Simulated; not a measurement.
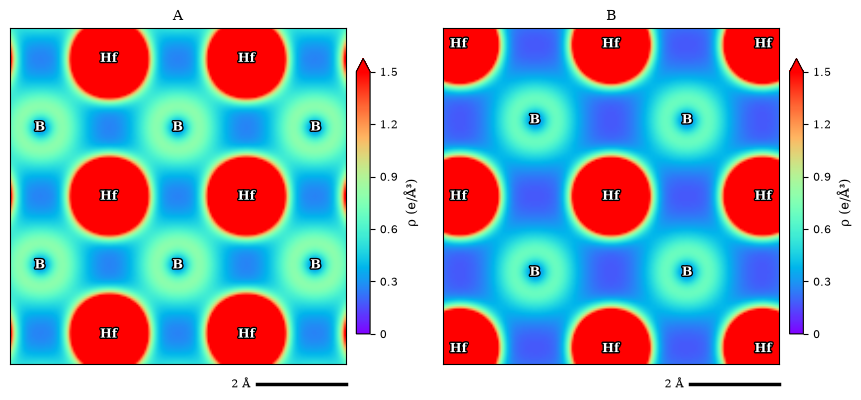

HfB. The valence charge density (pseudo) of two cells that differ in size and shape, on the (110) plane of each (indices in the axes of the calculation cell), at one length scale and on one colour scale: B has 14.3 Å³ an atom and A 11.4.

Computed without spin polarisation.

Theory: DFT PBE, scalar-relativistic, plane waves, PAW.

Core electrons are frozen (PAW), and the valence fields are smoothed inside the atomic spheres.

What does the compression do to the bonding and the properties?

Answer. From the larger cell to the smaller, the shortest Hf–B contact goes from 2.43 to 2.19 Å, and the density at its midpoint from 0.41 to 0.65 e/Å³; the pressure goes from −1.7 to 56 GPa.

Run times: of two timed runs behind this (PBE single point; inputs of 2 atoms), the shorter took 7.3 s of wall time and the longer 16 s, on one thread of Arm Neoverse V1. The hosts were shared with other jobs. The program was a development build.
